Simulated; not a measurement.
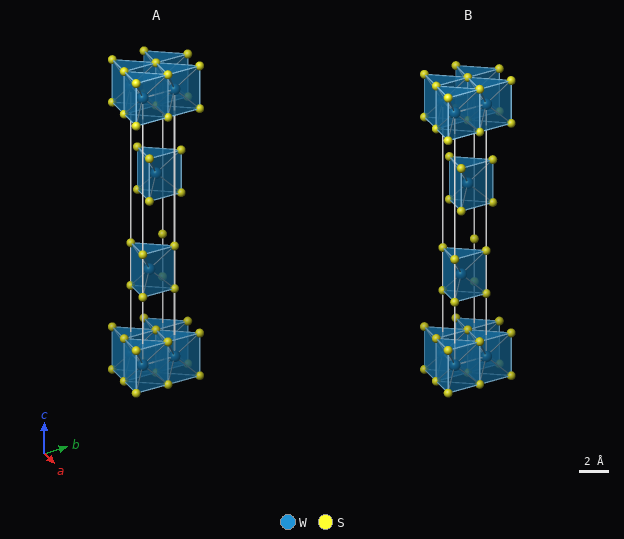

Two geometries of solid WS2 (set up in R3m) (coarse preliminary run), drawn at one scale. One is the start of a relaxation, the other its converged end. The picture is a polyhedral view of the conventional cell (3 times the calculation's cell), seen slightly off an axis. Lengths and directions refer to the drawn axes.

Theory: DFT r2SCAN, scalar-relativistic, plane waves, PAW. Set-up: plane-wave cutoff 500 eV; k-point mesh 6 × 6 × 6; occupations gaussian; smearing width 0.1 eV; no spin polarisation; cell and atoms relaxed; force threshold 0.05 eV/Å; at most 80 steps.

Which of the two is the end point?

Structure A is the relaxed one. The largest move relative to the cell is that of an S atom, 0.10 Å along −c. By element the largest moves are S 0.10 Å, W 0.01 Å. The volume changes by +7.5 %, with a = b 3.158 → 3.182 Å (+0.8 %), c 18.490 → 19.571 Å (+5.8 %). Near-neighbour distances that change, for instance: W–W 3.158 → 3.182 Å, S–W 2.391 → 2.410 Å, S–W 2.415 → 2.411 Å. The space group stays R3m (No. 160). Over 3 accepted moves (5 points after the start) the energy falls by 32.5 meV per cell of the calculation. The largest force component goes from 0.62 to 0.036 eV/Å. Pressure: 2.58 GPa at the start and −0.13 GPa at the end. The line search rejected the trial step at point 1 of the run, counted from 0. The SCF was repeated once at an unchanged geometry on a basis and grid sized afresh for the cell, which shifted the energy by 1.2 meV per cell of the calculation at most.

A run of the r2SCAN cell relaxation behind this (3 atoms in its input) took 32 s (wall time) on one thread of Intel Xeon 6975P-C (Granite Rapids), with a peak memory of 0.51 GiB. Launch command: `dft run input.yaml --threads 1 --pin off --max-ram 2560MiB --backend cpu --events-out ev --progress --plain --runs-dir out`. The host was shared with other jobs. The program was a development build.
